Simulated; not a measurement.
# Run report: ZnO, geometry relaxation (part 3 of 3)

The same run, continued: ZnO (slab, 24 atoms in the cell); DFT PBE+D3(BJ), scalar-relativistic, plane waves, PAW, no spin polarisation; cutoff 420 eV, 4×5×1 k-mesh, Gaussian smearing of 0.05 eV. The structure derives from an entry of the Crystallography Open Database. The input holds or restrains some coordinates.

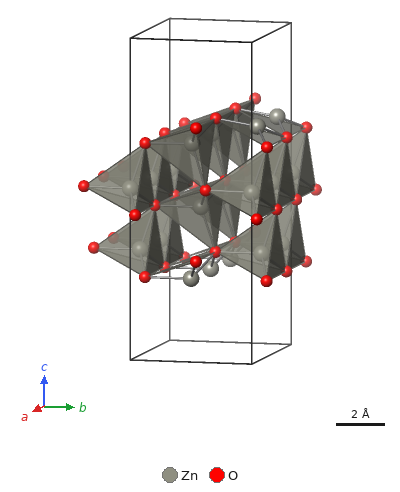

The geometry at step 3 of the log (polyhedral view of the cell of the calculation, with the vacuum cut short, seen slightly off an axis; polyhedra are completed across the faces of the cell).

Trajectory as extended XYZ (Å, eV, eV/Å), 5 frames, from step=1 to step=5:
```
24
Lattice="6.5097 0.0000 0.0000 0.0000 5.2561 0.0000 0.0000 0.0000 23.5772" Properties=species:S:1:pos:R:3:forces:R:3 step=1 energy=-46641.13319
Zn    3.2549    2.6277    8.5000    0.0000  -1.3498   1.1306
Zn    0.0000    2.6277    8.5000    0.0000  -1.3498   1.1306
O     3.2549    0.6363    8.5000    0.0000   0.7151   0.1251
O     0.0000    0.6363    8.5000    0.0000   0.7151   0.1251
Zn    4.8823    5.2558    9.4396    0.0000   0.6785  -0.7727
Zn    1.6274    5.2558    9.4396    0.0000   0.6785  -0.7727
O     4.8823    3.2644    9.4396    0.0000   0.0648  -0.9391
O     1.6274    3.2644    9.4396    0.0000   0.0648  -0.9391
Zn    4.8823    2.6277   11.3188    0.0000  -0.1251   0.2877
Zn    1.6274    2.6277   11.3188    0.0000  -0.1251   0.2877
O     4.8823    0.6363   11.3188    0.0000   0.0164   0.4475
O     1.6274    0.6363   11.3188    0.0000   0.0164   0.4475
Zn    0.0000    5.2558   12.2584    0.0000  -0.1251  -0.2877
Zn    3.2549    5.2558   12.2584    0.0000  -0.1251  -0.2877
O     0.0000    3.2644   12.2584    0.0000   0.0164  -0.4475
O     3.2549    3.2644   12.2584    0.0000   0.0164  -0.4475
Zn    0.0000    2.6277   14.1376    0.0000   0.6785   0.7727
Zn    3.2549    2.6277   14.1376    0.0000   0.6785   0.7727
O     0.0000    0.6363   14.1376    0.0000   0.0648   0.9391
O     3.2549    0.6363   14.1376    0.0000   0.0648   0.9391
Zn    1.6274    5.2558   15.0772    0.0000  -1.3498  -1.1306
Zn    4.8823    5.2558   15.0772    0.0000  -1.3498  -1.1306
O     1.6274    3.2644   15.0772    0.0000   0.7151  -0.1251
O     4.8823    3.2644   15.0772    0.0000   0.7151  -0.1251
24
Lattice="6.5097 0.0000 0.0000 0.0000 5.2561 0.0000 0.0000 0.0000 23.5772" Properties=species:S:1:pos:R:3:forces:R:3 step=2 energy=-46641.55486
Zn    3.2549    2.6277    8.5000    0.0000  -1.3508   1.1276
Zn    0.0000    2.6277    8.5000    0.0000  -1.3508   1.1276
O     3.2549    0.6363    8.5000    0.0000   0.7164   0.1270
O     0.0000    0.6363    8.5000    0.0000   0.7164   0.1270
Zn    4.8823    5.2558    9.4396    0.0000   0.6782  -0.7877
Zn    1.6274    5.2558    9.4396    0.0000   0.6782  -0.7877
O     4.8823    3.2644    9.4396    0.0000   0.0639  -0.9408
O     1.6274    3.2644    9.4396    0.0000   0.0639  -0.9408
Zn    4.8823    2.6277   11.3188    0.0000  -0.1573   0.2649
Zn    1.6274    2.6277   11.3188    0.0000  -0.1573   0.2649
O     4.8823    0.6363   11.3188    0.0000   0.0340   0.3791
O     1.6274    0.6363   11.3188    0.0000   0.0340   0.3791
Zn    0.0000    5.2536   12.2449    0.0000  -0.0356  -0.2909
Zn    3.2549    5.2536   12.2449    0.0000  -0.0356  -0.2909
O     0.0000    3.2643   12.2505    0.0000   0.0313  -0.2872
O     3.2549    3.2643   12.2505    0.0000   0.0313  -0.2872
Zn    0.0000    2.6589   14.1566    0.0000   0.2695   0.5737
Zn    3.2549    2.6589   14.1566    0.0000   0.2695   0.5737
O     0.0000    0.6590   14.1238    0.0000  -0.0922   0.6755
O     3.2549    0.6590   14.1238    0.0000  -0.0922   0.6755
Zn    1.6274    5.1715   14.9438    0.0000  -0.8353  -0.6225
Zn    4.8823    5.1715   14.9438    0.0000  -0.8353  -0.6225
O     1.6274    3.2378   15.0947    0.0000   0.6776  -0.2188
O     4.8823    3.2378   15.0947    0.0000   0.6776  -0.2188
24
Lattice="6.5097 0.0000 0.0000 0.0000 5.2561 0.0000 0.0000 0.0000 23.5772" Properties=species:S:1:pos:R:3:forces:R:3 step=3 energy=-46641.78223
Zn    3.2549    2.6277    8.5000    0.0000  -1.3428   1.1291
Zn    0.0000    2.6277    8.5000    0.0000  -1.3428   1.1291
O     3.2549    0.6363    8.5000    0.0000   0.7136   0.1369
O     0.0000    0.6363    8.5000    0.0000   0.7136   0.1369
Zn    4.8823    5.2558    9.4396    0.0000   0.6645  -0.8266
Zn    1.6274    5.2558    9.4396    0.0000   0.6645  -0.8266
O     4.8823    3.2644    9.4396    0.0000   0.0648  -0.9633
O     1.6274    3.2644    9.4396    0.0000   0.0648  -0.9633
Zn    4.8823    2.6277   11.3188    0.0000  -0.1369   0.2999
Zn    1.6274    2.6277   11.3188    0.0000  -0.1369   0.2999
O     4.8823    0.6363   11.3188    0.0000   0.0686   0.2951
O     1.6274    0.6363   11.3188    0.0000   0.0686   0.2951
Zn    0.0000    5.2546   12.2180    0.0000  -0.0067  -0.0365
Zn    3.2549    5.2546   12.2180    0.0000  -0.0067  -0.0365
O     0.0000    3.2620   12.2427    0.0000   0.0321  -0.0570
O     3.2549    3.2620   12.2427    0.0000   0.0321  -0.0570
Zn    0.0000    2.6729   14.2041    0.0000  -0.2697   0.1326
Zn    3.2549    2.6729   14.2041    0.0000  -0.2697   0.1326
O     0.0000    0.6517   14.1466    0.0000   0.2015   0.0384
O     3.2549    0.6517   14.1466    0.0000   0.2015   0.0384
Zn    1.6274    5.0742   14.7906    0.0000   0.5758  -0.1849
Zn    4.8823    5.0742   14.7906    0.0000   0.5758  -0.1849
O     1.6274    3.2704   15.0686    0.0000  -0.5650   0.0367
O     4.8823    3.2704   15.0686    0.0000  -0.5650   0.0367
24
Lattice="6.5097 0.0000 0.0000 0.0000 5.2561 0.0000 0.0000 0.0000 23.5772" Properties=species:S:1:pos:R:3:forces:R:3 step=4 energy=-46641.81672
Zn    3.2549    2.6277    8.5000    0.0000  -1.3367   1.1311
Zn    0.0000    2.6277    8.5000    0.0000  -1.3367   1.1311
O     3.2549    0.6363    8.5000    0.0000   0.7108   0.1412
O     0.0000    0.6363    8.5000    0.0000   0.7108   0.1412
Zn    4.8823    5.2558    9.4396    0.0000   0.6605  -0.8551
Zn    1.6274    5.2558    9.4396    0.0000   0.6605  -0.8551
O     4.8823    3.2644    9.4396    0.0000   0.0666  -0.9838
O     1.6274    3.2644    9.4396    0.0000   0.0666  -0.9838
Zn    4.8823    2.6277   11.3188    0.0000  -0.1517   0.3243
Zn    1.6274    2.6277   11.3188    0.0000  -0.1517   0.3243
O     4.8823    0.6363   11.3188    0.0000   0.0634   0.2626
O     1.6274    0.6363   11.3188    0.0000   0.0634   0.2626
Zn    0.0000    5.2343   12.1921    0.0000   0.0190   0.0042
Zn    3.2549    5.2343   12.1921    0.0000   0.0190   0.0042
O     0.0000    3.2557   12.2384    0.0000  -0.0332   0.0908
O     3.2549    3.2557   12.2384    0.0000  -0.0332   0.0908
Zn    0.0000    2.6217   14.2400    0.0000   0.0189  -0.1021
Zn    3.2549    2.6217   14.2400    0.0000   0.0189  -0.1021
O     0.0000    0.6378   14.1350    0.0000  -0.0046  -0.0185
O     3.2549    0.6378   14.1350    0.0000  -0.0046  -0.0185
Zn    1.6274    5.0647   14.7465    0.0000  -0.0899   0.0002
Zn    4.8823    5.0647   14.7465    0.0000  -0.0899   0.0002
O     1.6274    3.2279   15.0682    0.0000   0.0768   0.0054
O     4.8823    3.2279   15.0682    0.0000   0.0768   0.0054
24
Lattice="6.5097 0.0000 0.0000 0.0000 5.2561 0.0000 0.0000 0.0000 23.5772" Properties=species:S:1:pos:R:3:forces:R:3 step=5 energy=-46641.81956
Zn    3.2549    2.6277    8.5000    0.0000  -1.3391   1.1290
Zn    0.0000    2.6277    8.5000    0.0000  -1.3391   1.1290
O     3.2549    0.6363    8.5000    0.0000   0.7114   0.1400
O     0.0000    0.6363    8.5000    0.0000   0.7114   0.1400
Zn    4.8823    5.2558    9.4396    0.0000   0.6641  -0.8537
Zn    1.6274    5.2558    9.4396    0.0000   0.6641  -0.8537
O     4.8823    3.2644    9.4396    0.0000   0.0662  -0.9745
O     1.6274    3.2644    9.4396    0.0000   0.0662  -0.9745
Zn    4.8823    2.6277   11.3188    0.0000  -0.1597   0.3120
Zn    1.6274    2.6277   11.3188    0.0000  -0.1597   0.3120
O     4.8823    0.6363   11.3188    0.0000   0.0505   0.2487
O     1.6274    0.6363   11.3188    0.0000   0.0505   0.2487
Zn    0.0000    5.2340   12.1921    0.0000   0.0089   0.0062
Zn    3.2549    5.2340   12.1921    0.0000   0.0089   0.0062
O     0.0000    3.2512   12.2418    0.0000   0.0042   0.0008
O     3.2549    3.2512   12.2418    0.0000   0.0042   0.0008
Zn    0.0000    2.6164   14.2219    0.0000  -0.0064   0.0172
Zn    3.2549    2.6164   14.2219    0.0000  -0.0064   0.0172
O     0.0000    0.6296   14.1312    0.0000   0.0084  -0.0197
O     3.2549    0.6296   14.1312    0.0000   0.0084  -0.0197
Zn    1.6274    5.0505   14.7399    0.0000  -0.0104   0.0104
Zn    4.8823    5.0505   14.7399    0.0000  -0.0104   0.0104
O     1.6274    3.2195   15.0620    0.0000   0.0017  -0.0164
O     4.8823    3.2195   15.0620    0.0000   0.0017  -0.0164
```

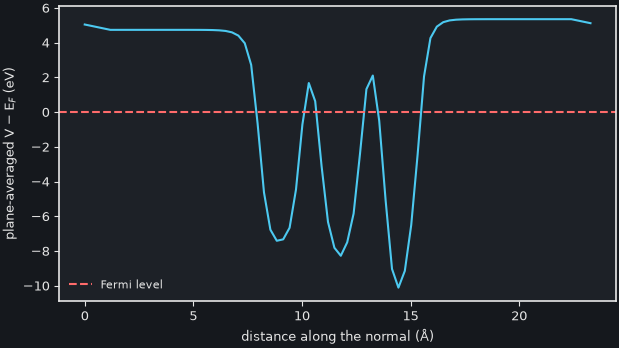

Plane average of the electrostatic potential energy of an electron across the cell, from the Fermi level. The vacuum level lies 5.35 eV above the Fermi level on the upper side and 4.74 eV on the lower.

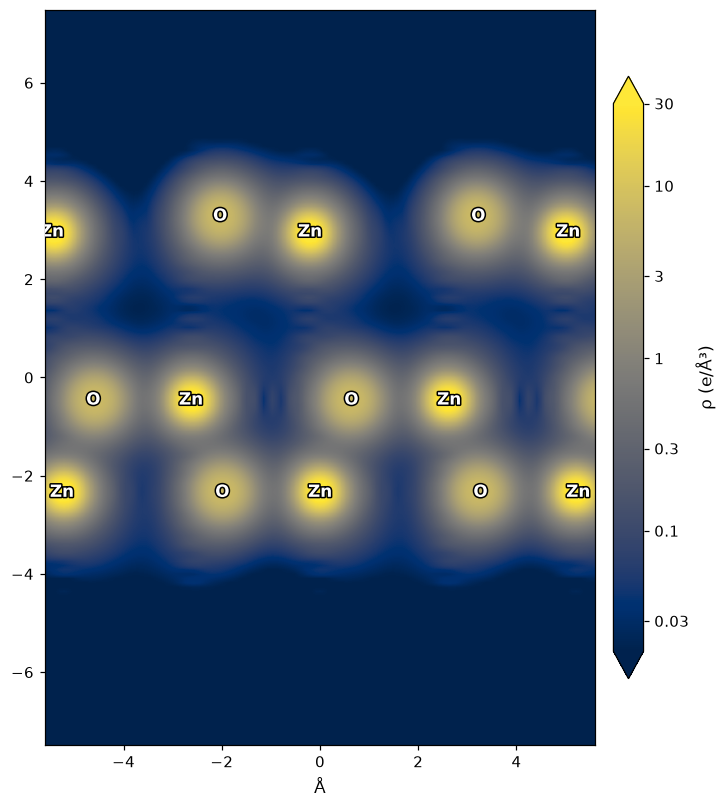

Valence charge density (pseudo) on the (100) plane of the calculation cell, a cut from vacuum to vacuum. Atoms in the plane: Zn and O. Zn–O (1.86 Å): ρ is about 0.81 e/Å³ halfway. Zn–O (1.98 Å): ρ at the midpoint is about 0.59 e/Å³. The density dies away to nearly zero in the vacuum. The plotted fields are those of the smooth pseudo-waves, so they aren't physical inside the PAW spheres.

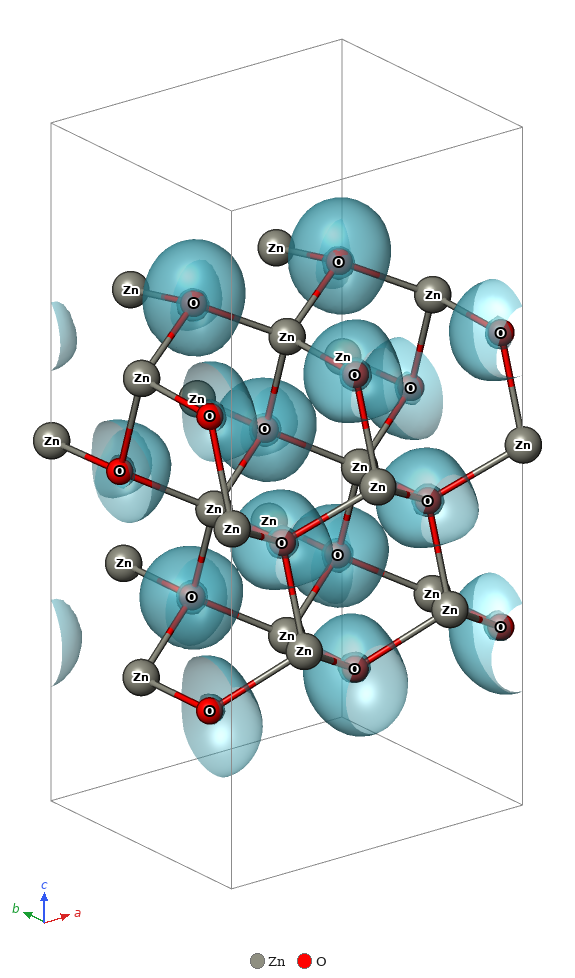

Isosurface of the electron localisation function at 0.6 (cyan), seen at an oblique angle. Only the valence region is drawn (cores and ρ < 0.01 e/Å³ removed). Sticks mark near contacts. Counts are for one cell; the picture repeats the cell along the surface. Profiles from the grid: Zn–O (1.86 Å): the ELF is about 0.35 at the midpoint. Zn–O (1.93 Å): the ELF is about 0.25 at the midpoint.

The run was set up as follows.

Input file:
```yaml
crystal:
  lattice:
    - [6.5097053315, 0.0, 0.0]
    - [0.0, 5.2561269447, 0.0]
    - [0.0, 0.0, 23.5771652196]
  atoms:
    - { symbol: Zn, position: [0.5, 0.4999331028, 0.3605183202] }
    - { symbol: Zn, position: [0.0, 0.4999331028, 0.3605183202] }
    - { symbol: O, position: [0.5, 0.1210568972, 0.3605183202] }
    - { symbol: O, position: [0.0, 0.1210568972, 0.3605183202] }
    - { symbol: Zn, position: [0.75, 0.9999331028, 0.4003702287] }
    - { symbol: Zn, position: [0.25, 0.9999331028, 0.4003702287] }
    - { symbol: O, position: [0.75, 0.6210568972, 0.4003702287] }
    - { symbol: O, position: [0.25, 0.6210568972, 0.4003702287] }
    - { symbol: Zn, position: [0.75, 0.4999331028, 0.4800740457] }
    - { symbol: Zn, position: [0.25, 0.4999331028, 0.4800740457] }
    - { symbol: O, position: [0.75, 0.1210568972, 0.4800740457] }
    - { symbol: O, position: [0.25, 0.1210568972, 0.4800740457] }
    - { symbol: Zn, position: [0.0, 0.9999331028, 0.5199259543] }
    - { symbol: Zn, position: [0.5, 0.9999331028, 0.5199259543] }
    - { symbol: O, position: [0.0, 0.6210568972, 0.5199259543] }
    - { symbol: O, position: [0.5, 0.6210568972, 0.5199259543] }
    - { symbol: Zn, position: [0.0, 0.4999331028, 0.5996297713] }
    - { symbol: Zn, position: [0.5, 0.4999331028, 0.5996297713] }
    - { symbol: O, position: [0.0, 0.1210568972, 0.5996297713] }
    - { symbol: O, position: [0.5, 0.1210568972, 0.5996297713] }
    - { symbol: Zn, position: [0.25, 0.9999331028, 0.6394816798] }
    - { symbol: Zn, position: [0.75, 0.9999331028, 0.6394816798] }
    - { symbol: O, position: [0.25, 0.6210568972, 0.6394816798] }
    - { symbol: O, position: [0.75, 0.6210568972, 0.6394816798] }
basis:
  ecutwfc: 420
kpoints:
  mp_grid: { grid: [4, 5, 1] }
hamiltonian:
  xc: pbe
  dispersion: d3bj
scf:
  occupations: { method: gaussian, width: 0.05 }
output:
  forces: true
  eigenvalues: true
  write_density: true
  write_potential: true
  elf: true
  volumetric_format: npy
relax:
  adjacent_minimum: "off"
  f_tol: 0.03
  max_steps: 70
  constraints: [{ sites: [0, 1, 2, 3, 4, 5, 6, 7, 8, 9, 10, 11] }]
efield:
  axis: 3
  dipole_correction: true
```

Command:
```bash
dft run input.yaml --threads 8 --pin off --max-ram 22528MiB --backend cpu --events-out ev --progress --plain --runs-dir out
```

Results in brief:

| quantity | value |
| --- | --- |
| outcome | converged under the restraints of the input |
| electrons treated | 216 |
| free energy | −46641.8196 eV |
| vacuum level above the Fermi level, top face | 5.35 eV |
| vacuum level above the Fermi level, bottom face | 4.74 eV |
| Fermi energy | −0.508 eV |
| gap on the k-point mesh | 0.71 eV |
| final volume | 806.71 Å³ |
| vacuum level above the Fermi level (upper face) | 5.35 eV |
| largest force (length of the vector) at the end, held atoms and coordinates included | 1.752 eV/Å |
| hardware | 8 threads of Intel Xeon (Sapphire Rapids), 64 GiB of memory available, shared host |
| wall time | 74 s (CPU time 7.4 min) |
| peak memory | 3.6 GiB |

The program warns: the exchange-correlation potential is rough where the density is thin.
